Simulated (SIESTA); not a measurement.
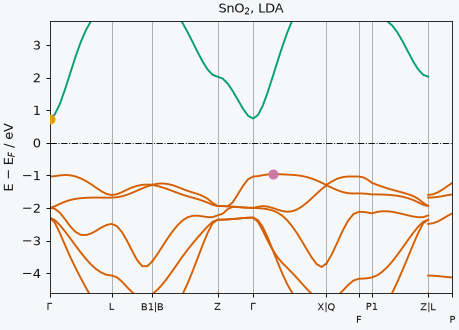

Band structure of SnO$_{2}$, space group R-3m (No. 166), 3 atoms in the primitive cell (a = 3.234 Å, c = 14.402 Å (hexagonal axes)). Method: LDA, PseudoDojo 0.4 standard (LDA files), no spin polarisation, no spin-orbit coupling, 10×10×10 k mesh, Fermi-Dirac smearing of 0.05 eV (SIESTA 5.4.2). Energies are counted from the Fermi level.

The bands leave a gap. The gap along this path is 1.71 eV and indirect, from the valence-band top between Γ and X to the conduction-band bottom at Γ; the smallest direct gap is 1.78 eV, at Γ. At Γ the top valence band lies only 0.07 eV lower. The direct gaps are 3.96 eV at Z and 1.78 eV at Γ.

The basis of atomic orbitals isn't converged, which shifts gaps and empty levels. LDA, GGA and most meta-GGA functionals understate gaps. The cell is at −4 GPa in this functional. The usual form of SnO2 is rutile. In reduced coordinates of the cell that was run, L is (0.5, 0, 0), B1 is (0.5, 0.192, −0.192), B is (0.808, 0.5, 0.192), Z is (0.5, 0.5, 0.5), X is (0.346, 0, −0.346), Q is (0.654, 0.346, 0), F is (0.5, 0.5, 0), P1 is (0.654, 0.654, 0.192) and P is (0.808, 0.346, 0.346).

Run time: a run of the LDA band structure behind this (3 atoms in its input) took 2.5 min on one thread of Arm Neoverse V2. Command: `siesta SnO2.fdf > SnO2.out 2>&1`. The host was shared with other jobs, which can slow a run.
